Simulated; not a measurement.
**GaP: a changed input and its effect**

System: GaP (R3m, 8 atoms in the cell).
Method of the first run: DFT PBE, scalar-relativistic, plane waves, PAW, no spin polarisation.

The structure derives from an entry of the Crystallography Open Database. Text and figures count atoms from 1; the logs count them from 0 in places.

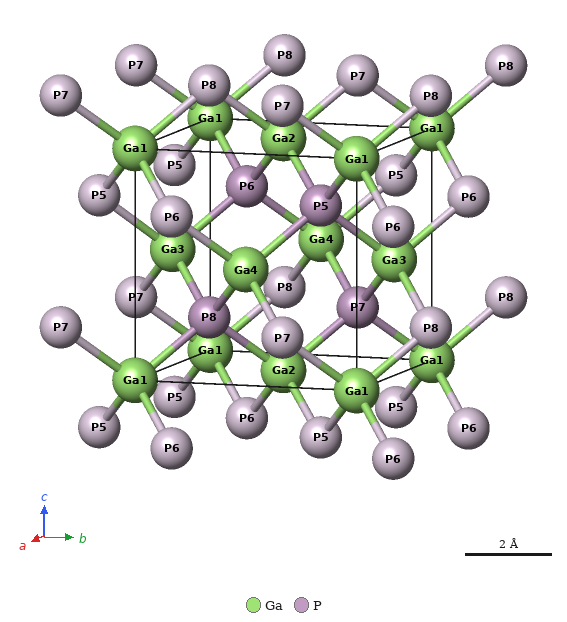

Fig. 1: The structure (ball-and-stick view of the cell of the calculation, seen slightly off an axis; neighbours outside the cell are drawn fainter; atoms are numbered from 1 in the order of the input).

### The input, the first run
```yaml
crystal:
  lattice:
    - [5.505073622, 0.0, 0.0]
    - [0.0, -5.505073622, 0.0]
    - [0.0, 0.0, -5.505073622]
  atoms:
    - { symbol: Ga, position: [0.0, 0.0, 0.0] }
    - { symbol: Ga, position: [0.5, 0.5, 0.0] }
    - { symbol: Ga, position: [0.5, 0.0, 0.5] }
    - { symbol: Ga, position: [0.0, 0.5, 0.5] }
    - { symbol: P, position: [0.7552438015, 0.7552438015, 0.7552438015] }
    - { symbol: P, position: [0.25, 0.25, 0.75] }
    - { symbol: P, position: [0.25, 0.75, 0.25] }
    - { symbol: P, position: [0.75, 0.25, 0.25] }
basis:
  ecutwfc: 420
kpoints:
  mp_grid: { grid: [6, 6, 6] }
hamiltonian:
  xc: pbe
scf:
  occupations: { method: gaussian, width: 0.05 }
output:
  forces: true
  stress: true
  eigenvalues: true
```

Launched with:
```bash
dft run input.yaml --threads 1 --pin off --max-ram 2560MiB --backend cpu --events-out ev --progress --plain --runs-dir out
```

Hardware: 1 thread of Intel Xeon @ 2.50GHz (Skylake/Cascade Lake), 12 GiB of memory available, shared host.

### Output, shortened to warnings, some set-up lines, iterations and results (the first run)
```
Basis set: ecut = 420 eV, 3239 PW (Γ), exchange–correlation on 80×80×80 points (8 copies of the dense FFT grid, shifted against one another)
Symmetry: 6 space group operations
k-points: 32 of 216 (time reversal used)
Initial density: superposition of atomic densities (neutral atoms: chi_scale 0, normalization atom), corrected by the library's trained network
[...]
SCF iter   1: F=—  HF=-18158.231728 eV  |F-HF|=—  |Δ(HF+E_count)|=         —  Δρ=1.54e-3  dr2=6.41e-3  ethr=1.77e-3  ⟨swp⟩=8.0  Hψ=6117  notcnv=0
SCF iter   2: F=—  HF=-18158.224250 eV  |F-HF|=—  |Δ(HF+E_count)|=   7.48e-3  Δρ=1.13e-3  dr2=2.06e-3  ethr=8.91e-6  ⟨swp⟩=2.8  Hψ=2967  notcnv=0  defer=16
SCF iter   3: F=—  HF=-18158.223968 eV  |F-HF|=—  |Δ(HF+E_count)|=   2.82e-4  Δρ=4.74e-4  dr2=6.36e-4  ethr=2.86e-6  ⟨swp⟩=2.0  Hψ=2158  notcnv=0  defer=16
SCF iter   4: F=—  HF=-18158.224153 eV  |F-HF|=—  |Δ(HF+E_count)|=   1.84e-4  Δρ=2.01e-4  dr2=1.17e-4  ethr=8.83e-7  ⟨swp⟩=2.1  Hψ=1604  notcnv=0  defer=16
SCF iter   5: F=—  HF=-18158.224234 eV  |F-HF|=—  |Δ(HF+E_count)|=   8.13e-5  Δρ=9.21e-5  dr2=1.05e-5  ethr=1.63e-7  ⟨swp⟩=2.0  Hψ=1827  notcnv=0  defer=16
SCF iter   6: F=—  HF=-18158.224217 eV  |F-HF|=—  |Δ(HF+E_count)|=   1.69e-5  Δρ=9.21e-6  dr2=1.70e-7  ethr=1.46e-8  ⟨swp⟩=2.0  Hψ=2456  notcnv=0  defer=16
SCF iter   7: F=-18158.224217 eV  HF=-18158.224217 eV  |F-HF|=6.89e-9  |Δ(HF+E_count)|=   2.18e-7  Δρ=1.91e-6  dr2=4.44e-9  ethr=1.39e-10  ⟨swp⟩=10.1  Hψ=6554  notcnv=0
SCF 1 converged in 7 iterations: F = -18158.224217 eV  dr2 = 4.44e-9
SCF converged after 7 iterations
Free energy (F): -18158.224217 eV
Harris-Foulkes:  -18158.224217 eV  (|F-HF|=6.89e-9)
Internal energy: -18158.224217 eV  (E = F + TS)
E sigma→0 (E₀):  -18158.224217 eV
Fermi energy:    7.505383 eV
--- Per-component energies (eV) ---
  E_band       = -254.778040
  E_kinetic    = 741.536135
  E_local      = -8881.903241  (includes V_loc(G=0)·N_el)
  E_nonlocal   = 1835.276416
  E_hartree    = 4100.639735
  E_xc         = -521.261074
  E_vxc        = -473.658016  (∫ρ·V_xc dr)
  E_paw        = -10234.141811  (= ΣΔE_a)
  E_vpaw       = -1677.306965  (= ΣTr[D̂ρ^β])
  E_aug_tail   = -0.000346  (compensation charges beyond the density's cutoff)
  E_ewald      = -5198.370030
  E_smearing   = -0.000000  (= −TS)
  E_closure    = -0.000000  (closes the sum)
  Σ components = -18158.224217   (vs F -18158.224217, Δ=0.00e0)
--- Forces (eV/Å), atoms counted from 1 ---
  atom   1  Ga     0.19058127    -0.19058127    -0.19058127
  atom   2  Ga     0.06779432    -0.06779432     0.03234285
  atom   3  Ga     0.06779432     0.03234285    -0.06779432
  atom   4  Ga    -0.03234285    -0.06779432    -0.06779432
  atom   5  P     -0.34898231     0.34898231     0.34898231
  atom   6  P      0.03208567    -0.03208567     0.00901576
  atom   7  P      0.03208567     0.00901576    -0.03208567
  atom   8  P     -0.00901576    -0.03208567    -0.03208567
  max |Σ_I F_I| component: 3.24e-7 eV/Å
--- Stress (GPa, compression-positive) ---
        0.071986      -0.204165      -0.204165
       -0.204165       0.071986       0.204165
       -0.204165       0.204165       0.071986
  P = ⅓ Tr σ = 0.0720 GPa (0.720 kbar)
```

For the second run the input was changed thus:
```diff
+  ecutrho_ratio: 12
+  algorithm: density_mixing
```

What does this change do to the results?

The energy doesn't change within 0.01 meV per atom. The number of SCF iterations is the same.

### Output, shortened to warnings, some set-up lines, iterations and results (the second run)
```
Basis set: ecut = 420 eV, 3239 PW (Γ), exchange–correlation on 128×128×128 points (8 copies of the dense FFT grid, shifted against one another)
Symmetry: 6 space group operations
k-points: 32 of 216 (time reversal used)
Initial density: superposition of atomic densities (neutral atoms: chi_scale 0, normalization atom), corrected by the library's trained network
[...]
SCF iter   1: F=—  HF=-18158.231708 eV  |F-HF|=—  |Δ(HF+E_count)|=         —  Δρ=1.54e-3  dr2=6.42e-3  ethr=1.77e-3  ⟨swp⟩=8.0  Hψ=6117  notcnv=0
SCF iter   2: F=—  HF=-18158.224207 eV  |F-HF|=—  |Δ(HF+E_count)|=   7.50e-3  Δρ=1.13e-3  dr2=2.06e-3  ethr=8.91e-6  ⟨swp⟩=2.8  Hψ=2967  notcnv=0  defer=16
SCF iter   3: F=—  HF=-18158.223919 eV  |F-HF|=—  |Δ(HF+E_count)|=   2.88e-4  Δρ=4.75e-4  dr2=6.36e-4  ethr=2.86e-6  ⟨swp⟩=2.0  Hψ=2158  notcnv=0  defer=16
SCF iter   4: F=—  HF=-18158.224102 eV  |F-HF|=—  |Δ(HF+E_count)|=   1.83e-4  Δρ=2.01e-4  dr2=1.17e-4  ethr=8.83e-7  ⟨swp⟩=2.1  Hψ=1612  notcnv=0  defer=16
SCF iter   5: F=—  HF=-18158.224181 eV  |F-HF|=—  |Δ(HF+E_count)|=   7.90e-5  Δρ=9.22e-5  dr2=1.06e-5  ethr=1.63e-7  ⟨swp⟩=2.0  Hψ=1827  notcnv=0  defer=16
SCF iter   6: F=—  HF=-18158.224198 eV  |F-HF|=—  |Δ(HF+E_count)|=   1.73e-5  Δρ=8.97e-6  dr2=1.62e-7  ethr=1.47e-8  ⟨swp⟩=2.0  Hψ=2449  notcnv=0  defer=16
SCF iter   7: F=-18158.224198 eV  HF=-18158.224198 eV  |F-HF|=7.39e-9  |Δ(HF+E_count)|=   2.20e-7  Δρ=1.90e-6  dr2=4.40e-9  ethr=1.39e-10  ⟨swp⟩=10.0  Hψ=6552  notcnv=0
SCF 1 converged in 7 iterations: F = -18158.224198 eV  dr2 = 4.40e-9
SCF converged after 7 iterations
Free energy (F): -18158.224198 eV
Harris-Foulkes:  -18158.224198 eV  (|F-HF|=7.39e-9)
Internal energy: -18158.224198 eV  (E = F + TS)
E sigma→0 (E₀):  -18158.224198 eV
Fermi energy:    7.505384 eV
--- Per-component energies (eV) ---
  E_band       = -254.777786
  E_kinetic    = 741.536157
  E_local      = -8881.903339  (includes V_loc(G=0)·N_el)
  E_nonlocal   = 1835.276432
  E_hartree    = 4100.639521
  E_xc         = -521.261082
  E_vxc        = -473.658025  (∫ρ·V_xc dr)
  E_paw        = -10234.141857  (= ΣΔE_a)
  E_vpaw       = -1677.307065  (= ΣTr[D̂ρ^β])
  E_aug_tail   = -0.000001  (compensation charges beyond the density's cutoff)
  E_ewald      = -5198.370030
  E_smearing   = -0.000000  (= −TS)
  E_closure    = -0.000000  (closes the sum)
  Σ components = -18158.224198   (vs F -18158.224198, Δ=0.00e0)
--- Forces (eV/Å), atoms counted from 1 ---
  atom   1  Ga     0.19058118    -0.19058118    -0.19058118
  atom   2  Ga     0.06779431    -0.06779431     0.03234282
  atom   3  Ga     0.06779431     0.03234282    -0.06779431
  atom   4  Ga    -0.03234282    -0.06779431    -0.06779431
  atom   5  P     -0.34898232     0.34898232     0.34898232
  atom   6  P      0.03208565    -0.03208565     0.00901573
  atom   7  P      0.03208565     0.00901573    -0.03208565
  atom   8  P     -0.00901573    -0.03208565    -0.03208565
  max |Σ_I F_I| component: 2.27e-7 eV/Å
--- Stress (GPa, compression-positive) ---
        0.071960      -0.204165      -0.204165
       -0.204165       0.071960       0.204165
       -0.204165       0.204165       0.071960
  P = ⅓ Tr σ = 0.0720 GPa (0.720 kbar)
```

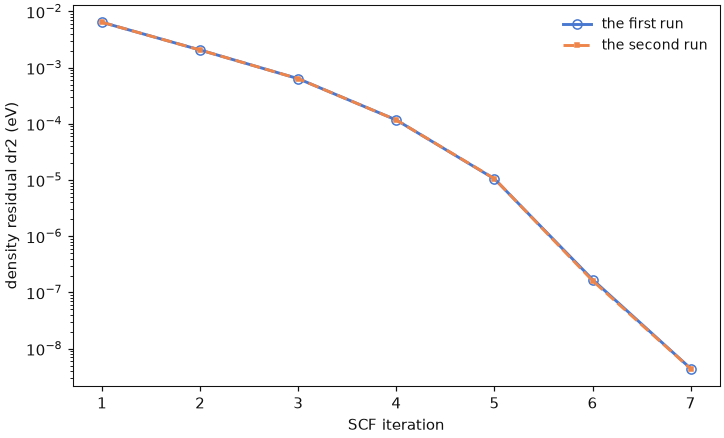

Fig. 2: Convergence of the two runs: density residual dr2 against the SCF iteration. The first run takes 7 iterations in all, and the second run takes 7.

### The two runs side by side

```csv
quantity,the first run,the second run
outcome,converged,converged
free energy per atom (eV),−2269.7780,−2269.7780
gap on the mesh (eV),1.55,1.55
pressure (GPa),0.07,0.07
largest force (eV/Å),0.604,0.604
SCF iterations,7,7
irreducible k-points,32,32
plane waves at Γ,3239,3239
wall time (shared host),28 s,29 s
```
